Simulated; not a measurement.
# Calculations on TiC

**1. Relaxation**

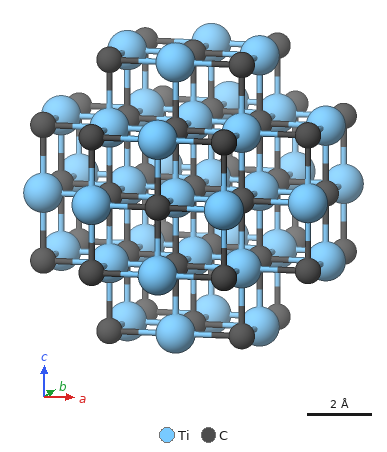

Crystalline TiC (set up in Fm-3m), before the relaxation. The picture is a ball-and-stick view of the conventional cell (4 times the calculation's cell), seen slightly off an axis. Lengths and directions refer to the drawn axes.

Computed with DFT PBEsol, scalar-relativistic, plane waves, PAW.

Input file:
```yaml
crystal:
  lattice:
    - [0.0, 2.1657188437, 2.1657188437]
    - [2.1657188437, 0.0, 2.1657188437]
    - [2.1657188437, 2.1657188437, 0.0]
  atoms:
    - { symbol: Ti, position: [0.0, 0.0, 0.0] }
    - { symbol: C, position: [0.5, 0.5, 0.5] }
basis:
  ecutwfc: 420
kpoints:
  mp_grid: { grid: [16, 16, 16] }
hamiltonian:
  xc: pbesol
scf:
  occupations: { method: gaussian, width: 0.1 }
output:
  forces: true
  stress: true
  eigenvalues: true
  write_density: true
  write_potential: true
  elf: true
  volumetric_format: npy
relax:
  adjacent_minimum: "off"
  f_tol: 0.005
  max_steps: 80
  cell: { stress_tol: 0.05 }
```

Run as
```bash
dft run input.yaml --threads 1 --pin off --max-ram 2560MiB --backend cpu --events-out ev --progress --plain --runs-dir out
```

**Where does the relaxation end?**

No atom moves by more than 0.005 Å relative to the cell. Cell: a = b = c 4.331 → 4.293 Å (−0.9 %). Volume −2.6 %. Among the contacts that change: Ti1–Ti1 3.063 → 3.036 Å, Ti1–C2 2.166 → 2.147 Å. The space group stays Fm-3m (No. 225). After 2 accepted moves (3 points after the start) the energy has fallen by 5.7 meV per atom. All forces vanish by symmetry, so only the cell relaxes. Pressure: −6.73 GPa at the start and −0.03 GPa at the end. At 1 point the geometry stayed and the basis and grid were re-selected for the new cell (energy shift of 0.4 meV per atom at most each time).

Step by step:

```json
{"step": "0", "E − E(0), meV/atom": "0.00", "pressure, GPa": "-6.73", "volume, Å³/atom": "10.158", "note": ""}
{"step": "1", "E − E(0), meV/atom": "-6.01", "pressure, GPa": "-0.72", "volume, Å³/atom": "9.920", "note": ""}
{"step": "2", "E − E(0), meV/atom": "-6.12", "pressure, GPa": "0.03", "volume, Å³/atom": "9.893", "note": ""}
{"step": "3", "E − E(0), meV/atom": "-5.73", "pressure, GPa": "-0.03", "volume, Å³/atom": "9.893", "note": "same geometry, new basis"}
```

After the run, drawn alike:

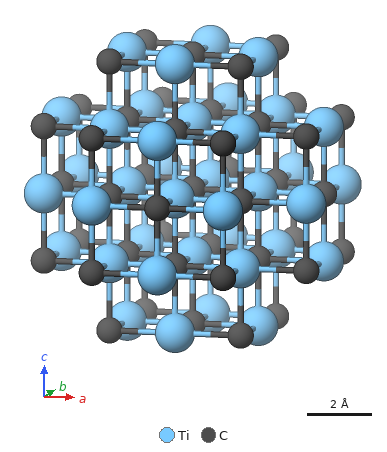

**2. A change**

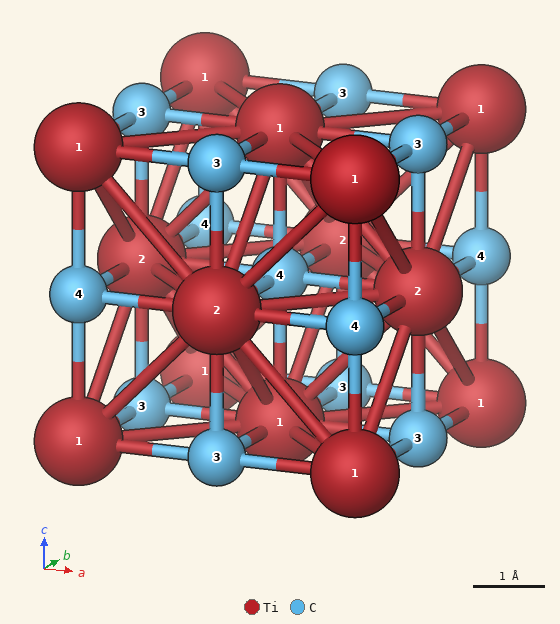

Reference structure: a crystal of TiC (set up in Fm-3m). Style: ball-and-stick. Shown: the conventional cell (2 times the calculation's cell), from a free direction. Lengths and directions refer to the drawn axes.

All numbers below come from an electronic-structure code, DFT PBEsol, scalar-relativistic, plane waves, PAW. Set-up: plane-wave cutoff 420 eV; k-point mesh 18 × 18 × 12; occupations gaussian; smearing width 0.1 eV; no spin polarisation.

Change: Equal strain along all axes, −4.0 %, is applied. Symmetry leaves the atoms no freedom, so this is a single point.

What does the calculation give for the changed structure?

The energy rises by 134 meV per atom. Pressure: 0.0 GPa before, 41.7 GPa after. All forces vanish by symmetry. Some distances before and after: Ti–Ti 3.036 → 2.914 Å, C–Ti 2.147 → 2.061 Å. The space group stays Fm-3m (No. 225).

The changed structure in the same view:

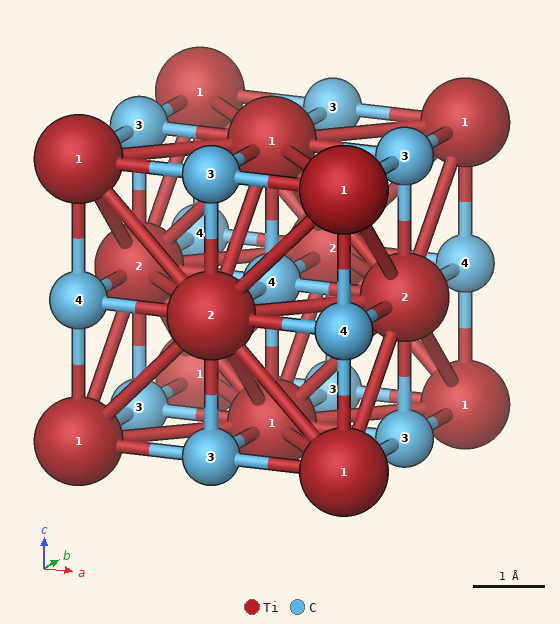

**3. Series**

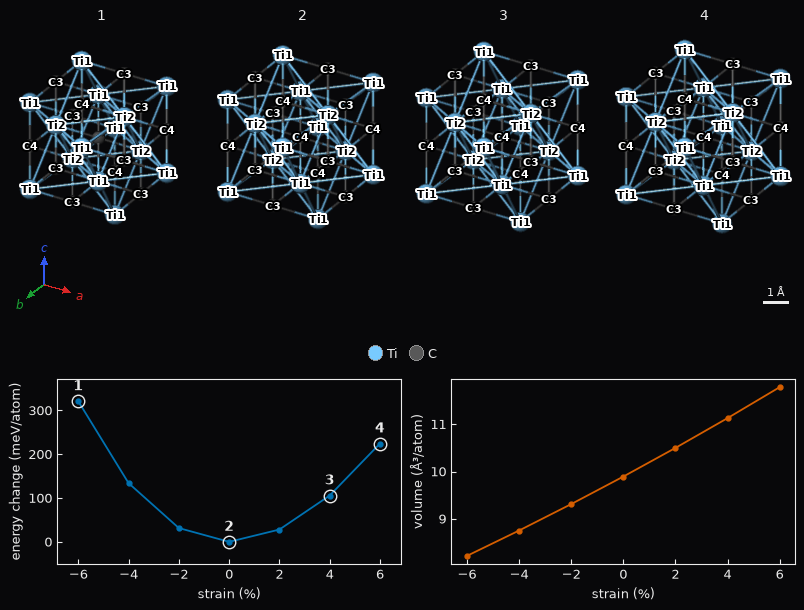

Members of a series of calculations on a crystal of TiC (set up in Fm-3m), marked on the first curve. Style: ball-and-stick. Shown: the conventional cell (2 times the calculation's cell), from a free direction. Lengths and directions refer to the drawn axes.

Level of theory: DFT PBEsol, scalar-relativistic, plane waves, PAW. Set-up: plane-wave cutoff 420 eV; k-point mesh 18 × 18 × 12; occupations gaussian; smearing width 0.1 eV; no spin polarisation.

> Describe the series.

Equal strain along all axes, cell held, atoms relaxed. 1 (strain −6.0 %): energy change 321 meV/atom, volume 8.22 Å³ per atom. 2 (strain 0.0 %): energy change 0.0 meV/atom, volume 9.89 Å³ per atom. 3 (strain 4.0 %): energy change 106 meV/atom, volume 11.13 Å³ per atom. 4 (strain 6.0 %): energy change 224 meV/atom, volume 11.78 Å³ per atom. The rest compares 1 with 4. The drawn cell changes as follows: a = b = c 4.036 → 4.551 Å (+12.8 %); the volume changes by +43.4 %. Near-neighbour distances before and after: Ti–Ti 2.854 → 3.218 Å, C–Ti 2.018 → 2.275 Å.

Wall times, where recorded: PBEsol cell relaxation (2 atoms), 8.6 s; PBEsol single point (7 runs, 4 atoms), 13 to 22 s each. They ran on one thread of various AMD EPYC, Arm Neoverse and Intel Xeon processors. The times give a sense of scale, and aren't a controlled comparison. The hosts were shared, and the program was a development build.
